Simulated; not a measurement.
# SnP: elastic constants, part 3 of 3

This session takes SnP and sets out to find the equilibrium cell, relax to small forces and stress and get the elastic tensor.

DFT PBEsol, scalar-relativistic, plane waves, PAW.

## 5. Strained cells: the elastic tensor

The input, input.yaml:

```yaml
crystal:
  lattice:
    - [0.0, 2.7575604905, 2.7575604905]
    - [2.7575604905, 0.0, 2.7575604905]
    - [2.7575604905, 2.7575604905, 0.0]
  atoms:
    - { symbol: Sn, position: [0.5, 0.5, 0.5] }
    - { symbol: P, position: [0.0, 0.0, 0.0] }
basis:
  ecutwfc: 420
kpoints:
  mp_grid: { grid: [14, 14, 14] }
hamiltonian:
  xc: pbesol
scf:
  occupations: { method: fermi_dirac, width: 0.15 }
output:
  forces: true
  stress: true
  eigenvalues: true
elastic:
  mode: relaxed_ion
  amplitude: 0.005
```

Started as:

```console
dft run input.yaml --threads 1 --pin off --max-ram 2560MiB --backend cpu --events-out ev --progress --plain --runs-dir out
```

The log of the run:

```text
Warning: RAYON_NUM_THREADS=1 ignored (pool sized by the plan → 1); use --threads N
band count auto-derived: 15 (N_el = 19.0; filled up to band 10; 14 by the electrons, moments and atoms)
Engine: dft, aarch64-unknown-linux-gnu
Pseudopotentials: kind: paw
Pseudopotential: Sn, paw, valence charge 14, recommended cutoff 420 eV (normal), Sn.paw
Pseudopotential: P, paw, valence charge 5, recommended cutoff 420 eV (normal), P.paw
Functional definition: PBEsol
  exchange = pbesol_x
  correlation = pbesol_c
Crystal: 2 atoms, lattice volume = 41.938 Å³
Basis set: ecut = 420 eV, 869 PW (Γ), exchange–correlation on 54×54×54 points (8 copies of the dense FFT grid, shifted against one another)
Bands: 15, of which v1, the nominal top of the filled ones, is band 10 counted from 1 (9 counted from 0)
Symmetry: 48 space group operations
Space group: Fm-3m (ITA 225), of the structure as read, at distance tolerance 3.5e-5 Å
k-points: 104 of 2744
Non-local potential: Sn, projectors of the file, l = 0: 2, l = 1: 2, l = 2: 2, l = 3: 2
Non-local potential: P, projectors of the file, l = 0: 2, l = 1: 2, l = 2: 2
PAW form: soft (Blöchl's): semilocal exchange-correlation on the pseudo side does not see the compensation charge
PAW frozen core: Sn, regenerated for the run's functional, and the local potential with it (the file was generated under x = pbe(κ = 0.804, μ = 0.2195149727645171), c = pbe(β = 0.06672455060314922))
PAW frozen core: P, regenerated for the run's functional, and the local potential with it (the file was generated under x = pbe(κ = 0.804, μ = 0.2195149727645171), c = pbe(β = 0.06672455060314922))
PAW one-centre angular grid: Sn, 590 points (default); XC on 64 Gauss nodes
PAW one-centre angular grid: P, 110 points (default); XC on 64 Gauss nodes
Initial density: superposition of atomic densities (neutral atoms: chi_scale 0, normalization atom), corrected by the library's trained network
Initial wavefunctions: pseudopotential atomic-orbital guess
Functional: x = pbesol(κ = 0.804, μ = 0.12345679012345678), c = pbesol(β = 0.046)
SCF iter   1: F=—  HF=-6689.982371 eV  |F-HF|=—  |Δ(HF+E_count)|=         —  Δρ=4.54e-3  dr2=1.43e-2  ethr=1.77e-3  ⟨swp⟩=5.7  Hψ=9063  notcnv=0
preconditioner: auto → Kerker (q_TF=auto, 2.391 Å⁻¹)  [metal: Δε(μ)=0.122 eV  Ē_g=19.328 eV  σ=0.150 eV  W_gap=0.20  n_scr=14 (ndim 8)  ℏωp=25.0 eV  f_vac=0.000  D(μ)=0.58/eV (n_scr^D=0)]
SCF iter   2: F=—  HF=-6689.977832 eV  |F-HF|=—  |Δ(HF+E_count)|=   4.54e-3  Δρ=2.67e-3  dr2=4.54e-3  ethr=7.52e-5  ⟨swp⟩=1.7  Hψ=2514  notcnv=0
SCF iter   3: F=—  HF=-6689.976507 eV  |F-HF|=—  |Δ(HF+E_count)|=   1.32e-3  Δρ=8.04e-4  dr2=1.54e-4  ethr=2.39e-5  ⟨swp⟩=3.0  Hψ=2711  notcnv=0  defer=3
SCF iter   4: F=—  HF=-6689.976421 eV  |F-HF|=—  |Δ(HF+E_count)|=   8.65e-5  Δρ=3.37e-4  dr2=3.09e-5  ethr=8.09e-7  ⟨swp⟩=2.0  Hψ=2389  notcnv=0  defer=3
SCF iter   5: F=—  HF=-6689.976425 eV  |F-HF|=—  |Δ(HF+E_count)|=   4.27e-6  Δρ=1.20e-4  dr2=5.13e-6  ethr=1.63e-7  ⟨swp⟩=2.0  Hψ=2508  notcnv=0  defer=3
SCF iter   6: F=—  HF=-6689.976424 eV  |F-HF|=—  |Δ(HF+E_count)|=   1.77e-6  Δρ=2.56e-5  dr2=3.17e-7  ethr=2.70e-8  ⟨swp⟩=2.1  Hψ=2553  notcnv=0  defer=3
SCF iter   7: F=—  HF=-6689.976423 eV  |F-HF|=—  |Δ(HF+E_count)|=   2.49e-7  Δρ=6.16e-6  dr2=1.53e-8  ethr=1.67e-9  ⟨swp⟩=2.2  Hψ=2576  notcnv=0  defer=3
SCF iter   8: F=—  HF=-6689.976423 eV  |F-HF|=—  |Δ(HF+E_count)|=   7.69e-9  Δρ=2.88e-7  dr2=4.04e-11  ethr=8.05e-11  ⟨swp⟩=2.0  Hψ=2578  notcnv=0  defer=3
SCF iter   9: F=—  HF=-6689.976423 eV  |F-HF|=—  |Δ(HF+E_count)|=  7.19e-11  Δρ=1.22e-7  dr2=5.44e-12  ethr=2.13e-13 (applied; sched 1.00e-12)  ⟨swp⟩=2.8  Hψ=2423  notcnv=0  defer=4
SCF iter  10: F=-6689.976423 eV  HF=-6689.976423 eV  |F-HF|=9.09e-13  |Δ(HF+E_count)|=  1.82e-11  Δρ=1.02e-8  dr2=3.92e-14  ethr=1.00e-12  ⟨swp⟩=4.6  Hψ=7590  notcnv=0
the search or the solves at the SCF's close seem to have found levels that the self-consistency loop had missed (the run counts 1). By its estimate they hold under 1e-12 electrons; where the run keeps them, the occupations were computed again with them
SCF 1 converged in 10 iterations: F = -6689.976423 eV  dr2 = 3.92e-14
Crystal: 2 atoms, lattice volume = 41.518 Å³
Basis set: ecut = 420 eV, 853 PW (Γ), exchange–correlation on 54×54×54 points (8 copies of the dense FFT grid, shifted against one another)
Symmetry: 16 space group operations
k-points: 244 of 2744
Initial density: handed on by an earlier stage of this run
Initial wavefunctions: those handed on with the density
iter 1 solved again at ethr=8.27e-7 eV; its pass at ethr=3.10e-3 eV (dr2=1.57e-4 eV) is discarded
SCF iter   1: F=—  HF=-6689.973985 eV  |F-HF|=—  |Δ(HF+E_count)|=         —  Δρ=5.44e-4  dr2=1.57e-4  ethr=8.27e-7  ⟨swp⟩=2.3  Hψ=26789  notcnv=0  defer=3
preconditioner: auto → Kerker (q_TF=auto, 2.395 Å⁻¹)  [metal: Δε(μ)=0.046 eV  Ē_g=19.373 eV  σ=0.150 eV  W_gap=0.08  n_scr=14 (ndim 8)  ℏωp=25.1 eV  f_vac=0.000  D(μ)=0.58/eV (n_scr^D=0)]
SCF iter   2: F=—  HF=-6689.973956 eV  |F-HF|=—  |Δ(HF+E_count)|=   2.93e-5  Δρ=3.31e-4  dr2=5.43e-5  ethr=8.26e-7  ⟨swp⟩=1.0  Hψ=3654  notcnv=0  defer=3
SCF iter   3: F=—  HF=-6689.973945 eV  |F-HF|=—  |Δ(HF+E_count)|=   1.13e-5  Δρ=5.75e-5  dr2=1.49e-6  ethr=2.86e-7  ⟨swp⟩=2.1  Hψ=4521  notcnv=0  defer=3
SCF iter   4: F=—  HF=-6689.973946 eV  |F-HF|=—  |Δ(HF+E_count)|=   1.09e-6  Δρ=1.39e-5  dr2=1.16e-7  ethr=7.84e-9  ⟨swp⟩=2.6  Hψ=6075  notcnv=0  defer=3
SCF iter   5: F=—  HF=-6689.973946 eV  |F-HF|=—  |Δ(HF+E_count)|=   5.54e-9  Δρ=5.09e-6  dr2=1.26e-8  ethr=6.10e-10  ⟨swp⟩=2.4  Hψ=6289  notcnv=0  defer=3
SCF iter   6: F=—  HF=-6689.973946 eV  |F-HF|=—  |Δ(HF+E_count)|=   1.94e-9  Δρ=7.41e-7  dr2=2.50e-10  ethr=6.65e-11  ⟨swp⟩=2.7  Hψ=5955  notcnv=0  defer=3
SCF iter   7: F=—  HF=-6689.973946 eV  |F-HF|=—  |Δ(HF+E_count)|=  5.64e-11  Δρ=1.21e-7  dr2=4.15e-12  ethr=1.32e-12  ⟨swp⟩=2.9  Hψ=6272  notcnv=0  defer=3
SCF iter   8: F=—  HF=-6689.973946 eV  |F-HF|=—  |Δ(HF+E_count)|=  9.64e-11  Δρ=1.90e-8  dr2=1.74e-13  ethr=2.19e-14 (applied; sched 1.00e-12)  ⟨swp⟩=3.0  Hψ=6947  notcnv=0  defer=11
SCF iter   9: F=-6689.973946 eV  HF=-6689.973946 eV  |F-HF|=1.82e-12  |Δ(HF+E_count)|=    0.00e0  Δρ=4.32e-9  dr2=8.79e-15  ethr=1.00e-12  ⟨swp⟩=4.9  Hψ=10871  notcnv=0
SCF 2 converged in 9 iterations: F = -6689.973946 eV  dr2 = 8.79e-15
Crystal: 2 atoms, lattice volume = 42.357 Å³
iter 1 solved again at ethr=7.31e-9 eV; its pass at ethr=3.10e-3 eV (dr2=1.39e-6 eV) is discarded
SCF iter   1: F=—  HF=-6689.974146 eV  |F-HF|=—  |Δ(HF+E_count)|=         —  Δρ=4.48e-5  dr2=1.39e-6  ethr=7.31e-9  ⟨swp⟩=2.3  Hψ=24199  notcnv=0  defer=1
preconditioner: auto → Kerker (q_TF=auto, 2.387 Å⁻¹)  [metal: Δε(μ)=0.053 eV  Ē_g=19.280 eV  σ=0.150 eV  W_gap=0.09  n_scr=14 (ndim 8)  ℏωp=24.9 eV  f_vac=0.000  D(μ)=0.60/eV (n_scr^D=0)]
SCF iter   2: F=—  HF=-6689.974146 eV  |F-HF|=—  |Δ(HF+E_count)|=   9.30e-8  Δρ=2.37e-5  dr2=3.74e-7  ethr=7.31e-9  ⟨swp⟩=1.1  Hψ=3675  notcnv=0  defer=1
SCF iter   3: F=—  HF=-6689.974146 eV  |F-HF|=—  |Δ(HF+E_count)|=   1.21e-7  Δρ=3.41e-6  dr2=5.36e-9  ethr=1.97e-9  ⟨swp⟩=2.1  Hψ=4446  notcnv=0  defer=1
SCF iter   4: F=—  HF=-6689.974146 eV  |F-HF|=—  |Δ(HF+E_count)|=   1.59e-9  Δρ=7.91e-7  dr2=2.19e-10  ethr=2.82e-11  ⟨swp⟩=2.9  Hψ=6784  notcnv=0  defer=1
SCF iter   5: F=—  HF=-6689.974146 eV  |F-HF|=—  |Δ(HF+E_count)|=  4.00e-11  Δρ=2.60e-7  dr2=2.82e-11  ethr=1.15e-12  ⟨swp⟩=2.2  Hψ=5712  notcnv=0  defer=1
SCF iter   6: F=—  HF=-6689.974146 eV  |F-HF|=—  |Δ(HF+E_count)|=  4.55e-12  Δρ=4.65e-8  dr2=1.06e-12  ethr=1.48e-13 (applied; sched 1.00e-12)  ⟨swp⟩=2.5  Hψ=5622  notcnv=0  defer=6
SCF iter   7: F=-6689.974146 eV  HF=-6689.974146 eV  |F-HF|=9.09e-13  |Δ(HF+E_count)|=  2.73e-12  Δρ=1.16e-8  dr2=6.43e-14  ethr=1.00e-12  ⟨swp⟩=5.0  Hψ=11388  notcnv=0
SCF 3 converged in 7 iterations: F = -6689.974146 eV  dr2 = 6.43e-14
Crystal: 2 atoms, lattice volume = 42.147 Å³
SCF iter   1: F=—  HF=-6689.975843 eV  |F-HF|=—  |Δ(HF+E_count)|=         —  Δρ=1.06e-6  dr2=2.32e-11  ethr=1.00e-12  ⟨swp⟩=11.0  Hψ=29024  notcnv=0  defer=2
preconditioner: auto → Kerker (q_TF=auto, 2.389 Å⁻¹)  [metal: Δε(μ)=0.112 eV  Ē_g=19.305 eV  σ=0.150 eV  W_gap=0.18  n_scr=14 (ndim 8)  ℏωp=24.9 eV  f_vac=0.000  D(μ)=0.59/eV (n_scr^D=0)]
SCF iter   2: F=—  HF=-6689.975843 eV  |F-HF|=—  |Δ(HF+E_count)|=  7.90e-10  Δρ=5.39e-7  dr2=6.60e-12  ethr=1.22e-13 (applied; sched 1.00e-12)  ⟨swp⟩=1.7  Hψ=6125  notcnv=0  defer=8
SCF iter   3: F=—  HF=-6689.975843 eV  |F-HF|=—  |Δ(HF+E_count)|=  2.74e-10  Δρ=2.10e-8  dr2=1.18e-13  ethr=3.47e-14 (applied; sched 1.00e-12)  ⟨swp⟩=2.5  Hψ=5429  notcnv=0  defer=10
SCF iter   4: F=-6689.975843 eV  HF=-6689.975843 eV  |F-HF|=9.09e-13  |Δ(HF+E_count)|=  2.73e-12  Δρ=1.06e-8  dr2=1.23e-14  ethr=1.00e-12  ⟨swp⟩=4.8  Hψ=10998  notcnv=0
SCF 4 converged in 4 iterations: F = -6689.975843 eV  dr2 = 1.23e-14
Crystal: 2 atoms, lattice volume = 41.728 Å³
SCF iter   1: F=—  HF=-6689.975816 eV  |F-HF|=—  |Δ(HF+E_count)|=         —  Δρ=8.52e-7  dr2=1.78e-11  ethr=1.00e-12  ⟨swp⟩=11.5  Hψ=28912  notcnv=0  defer=5
preconditioner: auto → Kerker (q_TF=auto, 2.393 Å⁻¹)  [metal: Δε(μ)=0.106 eV  Ē_g=19.352 eV  σ=0.150 eV  W_gap=0.17  n_scr=14 (ndim 8)  ℏωp=25.1 eV  f_vac=0.000  D(μ)=0.58/eV (n_scr^D=0)]
SCF iter   2: F=—  HF=-6689.975816 eV  |F-HF|=—  |Δ(HF+E_count)|=  3.97e-10  Δρ=4.39e-7  dr2=5.46e-12  ethr=9.36e-14 (applied; sched 1.00e-12)  ⟨swp⟩=1.5  Hψ=5814  notcnv=0  defer=11
SCF iter   3: F=-6689.975816 eV  HF=-6689.975816 eV  |F-HF|=0.00e0  |Δ(HF+E_count)|=  1.36e-10  Δρ=1.81e-8  dr2=4.61e-14  ethr=1.00e-12  ⟨swp⟩=4.0  Hψ=15040  notcnv=0
SCF 5 converged in 3 iterations: F = -6689.975816 eV  dr2 = 4.61e-14
Crystal: 2 atoms, lattice volume = 41.937 Å³
Symmetry: 8 space group operations
k-points: 428 of 2744
iter 1 solved again at ethr=1.87e-7 eV; its pass at ethr=3.10e-3 eV (dr2=3.56e-5 eV) is discarded
SCF iter   1: F=—  HF=-6689.975967 eV  |F-HF|=—  |Δ(HF+E_count)|=         —  Δρ=2.48e-4  dr2=3.29e-5  ethr=1.87e-7  ⟨swp⟩=3.0  Hψ=44369  notcnv=0  defer=5
preconditioner: auto → Kerker (q_TF=auto, 2.391 Å⁻¹)  [metal: Δε(μ)=0.117 eV  Ē_g=19.327 eV  σ=0.150 eV  W_gap=0.19  n_scr=14 (ndim 8)  ℏωp=25.0 eV  f_vac=0.000  D(μ)=0.59/eV (n_scr^D=0)]
SCF iter   2: F=—  HF=-6689.975963 eV  |F-HF|=—  |Δ(HF+E_count)|=   4.60e-6  Δρ=1.57e-4  dr2=1.51e-5  ethr=1.73e-7  ⟨swp⟩=1.0  Hψ=6421  notcnv=0  defer=5
SCF iter   3: F=—  HF=-6689.975958 eV  |F-HF|=—  |Δ(HF+E_count)|=   4.08e-6  Δρ=2.75e-5  dr2=2.72e-7  ethr=7.96e-8  ⟨swp⟩=2.1  Hψ=8332  notcnv=0  defer=5
SCF iter   4: F=—  HF=-6689.975957 eV  |F-HF|=—  |Δ(HF+E_count)|=   9.69e-7  Δρ=6.74e-6  dr2=1.56e-8  ethr=1.43e-9  ⟨swp⟩=3.0  Hψ=11657  notcnv=0  defer=5
SCF iter   5: F=—  HF=-6689.975957 eV  |F-HF|=—  |Δ(HF+E_count)|=   7.30e-9  Δρ=1.83e-6  dr2=9.95e-10  ethr=8.23e-11  ⟨swp⟩=2.1  Hψ=10386  notcnv=0  defer=5
SCF iter   6: F=—  HF=-6689.975957 eV  |F-HF|=—  |Δ(HF+E_count)|=  5.66e-10  Δρ=5.02e-7  dr2=6.41e-11  ethr=5.24e-12  ⟨swp⟩=2.5  Hψ=8764  notcnv=0  defer=5
SCF iter   7: F=—  HF=-6689.975957 eV  |F-HF|=—  |Δ(HF+E_count)|=  5.00e-11  Δρ=5.33e-8  dr2=8.13e-13  ethr=3.37e-13 (applied; sched 1.00e-12)  ⟨swp⟩=2.5  Hψ=8735  notcnv=0  defer=7
SCF iter   8: F=-6689.975957 eV  HF=-6689.975957 eV  |F-HF|=1.82e-12  |Δ(HF+E_count)|=  2.73e-11  Δρ=8.99e-9  dr2=2.44e-14  ethr=1.00e-12  ⟨swp⟩=5.0  Hψ=19934  notcnv=0
SCF 6 converged in 8 iterations: F = -6689.975957 eV  dr2 = 2.44e-14
iter 1 solved again at ethr=3.04e-10 eV; its pass at ethr=3.10e-3 eV (dr2=5.78e-8 eV) is discarded
SCF iter   1: F=—  HF=-6689.975957 eV  |F-HF|=—  |Δ(HF+E_count)|=         —  Δρ=1.09e-5  dr2=5.52e-8  ethr=3.04e-10  ⟨swp⟩=3.1  Hψ=43407  notcnv=0  defer=3
preconditioner: auto → Kerker (q_TF=auto, 2.391 Å⁻¹)  [metal: Δε(μ)=0.116 eV  Ē_g=19.327 eV  σ=0.150 eV  W_gap=0.19  n_scr=14 (ndim 8)  ℏωp=25.0 eV  f_vac=0.000  D(μ)=0.59/eV (n_scr^D=0)]
SCF iter   2: F=—  HF=-6689.975957 eV  |F-HF|=—  |Δ(HF+E_count)|=   1.45e-7  Δρ=6.83e-6  dr2=2.24e-8  ethr=2.91e-10  ⟨swp⟩=1.0  Hψ=6409  notcnv=0  defer=3
SCF iter   3: F=—  HF=-6689.975957 eV  |F-HF|=—  |Δ(HF+E_count)|=   2.65e-9  Δρ=1.18e-6  dr2=7.29e-10  ethr=1.18e-10  ⟨swp⟩=1.9  Hψ=7563  notcnv=0  defer=3
SCF iter   4: F=—  HF=-6689.975957 eV  |F-HF|=—  |Δ(HF+E_count)|=  1.32e-10  Δρ=3.02e-7  dr2=3.87e-11  ethr=3.84e-12  ⟨swp⟩=2.3  Hψ=8086  notcnv=0  defer=3
SCF iter   5: F=—  HF=-6689.975957 eV  |F-HF|=—  |Δ(HF+E_count)|=  5.46e-12  Δρ=7.56e-8  dr2=1.32e-12  ethr=2.03e-13 (applied; sched 1.00e-12)  ⟨swp⟩=2.0  Hψ=11565  notcnv=0  defer=10
SCF iter   6: F=—  HF=-6689.975957 eV  |F-HF|=—  |Δ(HF+E_count)|=  1.82e-12  Δρ=1.73e-8  dr2=1.10e-13  ethr=1.00e-12  ⟨swp⟩=5.3  Hψ=22278  notcnv=0
SCF iter   7: F=-6689.975957 eV  HF=-6689.975957 eV  |F-HF|=0.00e0  |Δ(HF+E_count)|=  1.82e-12  Δρ=3.47e-9  dr2=6.13e-15  ethr=1.00e-12  ⟨swp⟩=4.0  Hψ=18154  notcnv=0
SCF 7 converged in 7 iterations: F = -6689.975957 eV  dr2 = 6.13e-15
SCF iter   1: F=—  HF=-6689.976306 eV  |F-HF|=—  |Δ(HF+E_count)|=         —  Δρ=6.39e-7  dr2=6.00e-12  ethr=1.00e-12  ⟨swp⟩=10.8  Hψ=49888  notcnv=0  defer=1
preconditioner: auto → Kerker (q_TF=auto, 2.391 Å⁻¹)  [metal: Δε(μ)=0.142 eV  Ē_g=19.328 eV  σ=0.150 eV  W_gap=0.23  n_scr=14 (ndim 8)  ℏωp=25.0 eV  f_vac=0.000  D(μ)=0.59/eV (n_scr^D=0)]
SCF iter   2: F=—  HF=-6689.976306 eV  |F-HF|=—  |Δ(HF+E_count)|=  2.76e-10  Δρ=3.27e-7  dr2=1.66e-12  ethr=3.16e-14 (applied; sched 1.00e-12)  ⟨swp⟩=2.1  Hψ=12268  notcnv=0  defer=15
SCF iter   3: F=-6689.976306 eV  HF=-6689.976306 eV  |F-HF|=6.37e-12  |Δ(HF+E_count)|=  8.91e-11  Δρ=6.52e-9  dr2=1.05e-14  ethr=1.00e-12  ⟨swp⟩=3.6  Hψ=24129  notcnv=0
SCF 8 converged in 3 iterations: F = -6689.976306 eV  dr2 = 1.05e-14
SCF iter   1: F=—  HF=-6689.976306 eV  |F-HF|=—  |Δ(HF+E_count)|=         —  Δρ=6.39e-7  dr2=6.02e-12  ethr=1.00e-12  ⟨swp⟩=10.9  Hψ=52794  notcnv=0  defer=3
SCF iter   2: F=—  HF=-6689.976306 eV  |F-HF|=—  |Δ(HF+E_count)|=  2.75e-10  Δρ=3.27e-7  dr2=1.67e-12  ethr=3.17e-14 (applied; sched 1.00e-12)  ⟨swp⟩=2.1  Hψ=12280  notcnv=0  defer=15
SCF iter   3: F=-6689.976306 eV  HF=-6689.976306 eV  |F-HF|=0.00e0  |Δ(HF+E_count)|=  9.28e-11  Δρ=6.64e-9  dr2=1.01e-14  ethr=1.00e-12  ⟨swp⟩=3.5  Hψ=24192  notcnv=0
SCF 9 converged in 3 iterations: F = -6689.976306 eV  dr2 = 1.01e-14
SCF converged after 10 iterations
Free energy (F): -6689.976423 eV
Harris-Foulkes:  -6689.976423 eV  (|F-HF|=9.09e-13)
Internal energy: -6689.930880 eV  (E = F + TS)
E sigma→0 (E₀):  -6689.953651 eV
Entropy (-TS):   -0.045544 eV (-22.772 meV/atom)
Fermi energy:    10.524575 eV
--- Per-component energies (eV) ---
  E_band       = -64.157486
  E_kinetic    = 257.325534
  E_local      = -934.219997  (includes V_loc(G=0)·N_el)
  E_nonlocal   = 3.879580
  E_hartree    = 565.126060
  E_xc         = -440.465377
  E_vxc        = -157.980502  (∫ρ·V_xc dr)
  E_paw        = -4619.968814  (= ΣΔE_a)
  E_vpaw       = -363.414222  (= ΣTr[D̂ρ^β])
  E_aug_tail   = 0.000002  (compensation charges beyond the density's cutoff)
  E_ewald      = -1521.938803
  E_core_change = 0.330936  (= ΣΔE_core)
  E_smearing   = -0.045544  (= −TS)
  E_closure    = 0.000000  (closes the sum)
  Σ components = -6689.976423   (vs F -6689.976423, Δ=0.00e0)
--- Forces (eV/Å), atoms counted from 1 ---
  atom   1  Sn     0.00000000     0.00000000     0.00000000
  atom   2  P     -0.00000000     0.00000000    -0.00000000
  max |Σ_I F_I| component: 6.63e-29 eV/Å
--- Stress (GPa, compression-positive) ---
       -0.000001      -0.000000       0.000000
       -0.000000      -0.000001      -0.000000
        0.000000      -0.000000      -0.000001
  P = ⅓ Tr σ = -0.0000 GPa (-0.000 kbar)
--- Band table (eV; the first three rows and the last of 104) ---
  k-point 0: bands = ["-10.9660", "-10.9660", "-10.9557", "-10.9557", "-10.9557", "-2.8504", "8.9153", "9.2103", "9.2103", "9.2103", "16.2063", "16.2063", "16.2063", "16.6093", "16.6093"]
  k-point 1: bands = ["-10.9665", "-10.9665", "-10.9554", "-10.9543", "-10.9543", "-2.7817", "7.8879", "9.2152", "9.2152", "10.1060", "15.6673", "15.8812", "15.8812", "16.5013", "16.5013"]
  k-point 2: bands = ["-10.9687", "-10.9687", "-10.9547", "-10.9497", "-10.9497", "-2.5766", "6.6605", "9.2351", "9.2351", "10.9167", "14.9428", "14.9428", "14.9716", "16.8388", "16.8420"]
  k-point 103: bands = ["-11.0120", "-10.9604", "-10.9496", "-10.9338", "-10.9056", "0.6680", "3.4029", "5.0248", "5.5816", "10.9239", "13.4818", "15.4504", "16.8417", "19.5374", "20.3402"]
--- Elastic constants: 2 strain directions × 4 members + reference (group order 48) ---
  dense FFT box of the reference and of every strained cell: 27×27×27
  strains applied: 11, 23; error gains: componentwise 1.00 (the most a stress slope's error grows in a printed constant), spectral 1.73 (1 for all six strains in a standard setting)
  C = ∂σ_k/∂η_j (tension-positive GPa; Voigt order 11 22 33 23 13 12):
       181.494     33.920     33.920     -0.000     -0.000     -0.000
        33.920    181.494     33.920     -0.000      0.000     -0.000
        33.920     33.920    181.494     -0.000     -0.000      0.000
         0.000     -0.000     -0.000     35.732      0.000      0.000
         0.000     -0.000      0.000     -0.000     35.732      0.000
         0.000     -0.000     -0.000      0.000     -0.000     35.732
  reference stress σ⁰ (GPa):      0.000      0.000      0.000      0.000     -0.000      0.000
  C* (energy form; C + prestress term) asymmetry max|C*_kj − C*_jk| = 7.105e-15 GPa — a small one proves nothing (zero by symmetry where the batch's group is 432, −43m or m−3m); a large one is finite-difference/SCF noise where every solve meets its electron count
  moduli (Voigt/Reuss/Hill, GPa): K = 83.11/83.11/83.11   G = 50.95/45.02/47.99   E = 120.72   ν = 0.258
  mechanically stable: yes (min eigenvalue of sym C = 35.73 GPa)
  strain η (Voigt 11):  stress-route row diagonal C_11 = 181.49 GPa, energy-path curvature d²(F+E_count+ΔE)/dδ²/Ω₀ = 181.49 GPa
    cells at ±δ against ±2δ: C11 181.57 and 181.79 GPa, apart by 0.12 % of the column's largest entry
         δ    σ_11 (GPa)             F (eV)   n_scf  n_hpsi   n_pw
    -1.000e-2      -1.9327       -6689.9739459       9   81797    853   relax 0 steps, max|allowed force component| 1.82e-30 eV/Å
    -5.000e-3      -0.9365       -6689.9758160       3   54194    869   relax 0 steps, max|allowed force component| 1.36e-29 eV/Å
     5.000e-3       0.8791       -6689.9758434       4   56004    869   relax 0 steps, max|allowed force component| 1.60e-30 eV/Å
     1.000e-2       1.7030       -6689.9741456       7   66242    869   relax 0 steps, max|allowed force component| 1.73e-30 eV/Å
  strain η (Voigt 23):  stress-route row diagonal C_44 = 35.73 GPa, energy-path curvature d²(F+E_count+ΔE)/dδ²/Ω₀ = 35.73 GPa
    cells at ±δ against ±2δ: C44 35.73 and 35.71 GPa, apart by 0.05 % of the column's largest entry
         δ    σ_23 (GPa)             F (eV)   n_scf  n_hpsi   n_pw
    -1.000e-2      -0.3571       -6689.9759575       8  126354    869   relax 0 steps, max|allowed force component| 7.49e-29 eV/Å
    -5.000e-3      -0.1786       -6689.9763063       3   97034    869   relax 0 steps, max|allowed force component| 7.41e-29 eV/Å
     5.000e-3       0.1786       -6689.9763063       3   94041    869   relax 0 steps, max|allowed force component| 6.23e-29 eV/Å
     1.000e-2       0.3571       -6689.9759575       7  125224    869   relax 0 steps, max|allowed force component| 1.58e-29 eV/Å
```

Run time: 91 s. Hardware: 1 thread of an Arm CPU, shared host; peak memory 0.52 GiB.

What follows for a polycrystal (Hill averages; density 5.927 g/cm³):

| quantity | value |
| --- | --- |
| bulk modulus B | 83.1 GPa |
| shear modulus G | 48.0 GPa |
| B/G | 1.73 |
| universal anisotropy index | 0.66 |
| sound speeds v_l, v_t | 4982, 2845 m/s |
| Debye temperature Θ | 341 K |

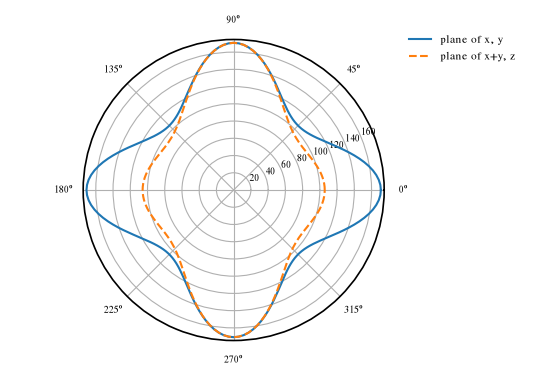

Young's modulus (GPa, as the radius) by direction in planes through the Cartesian axes; the angle runs from the first direction named to the second, and planes that repeat another are left out.

## 6. Summary of results

What follows sums up all 3 parts. Changes of volume or cell count from the first structure of part 1.

| quantity | value |
| --- | --- |
| relaxed cell (conventional) | a = 5.515 Å, b = 5.515 Å, c = 5.515 Å, α = 90.00°, β = 90.00°, γ = 90.00° |
| space group (0.01 Å) | Fm-3m (No. 225) |
| volume | 20.97 Å³/atom |
| formation energy (elements from runs with the same settings, not shown) | -0.07 eV/atom |
| C11, C12, C44 (relaxed-ion) | 181, 34, 36 GPa |
| B, G, E (Hill) (relaxed-ion) | 83, 48, 121 GPa |
| Poisson ratio (relaxed-ion) | 0.26 |
| Debye temperature | 341 K |

**Reading.** The relaxed volume is 2.3 % smaller than at the start. It is stable against strain: the least eigenvalue of C is 36 GPa. B/G = 1.73 lies at 1.75, which by Pugh's rule of thumb suggests borderline behaviour; Young's modulus ranges from about 94 to 171 GPa with direction. In a metal such response values depend on mesh and smearing, which were not converged here.
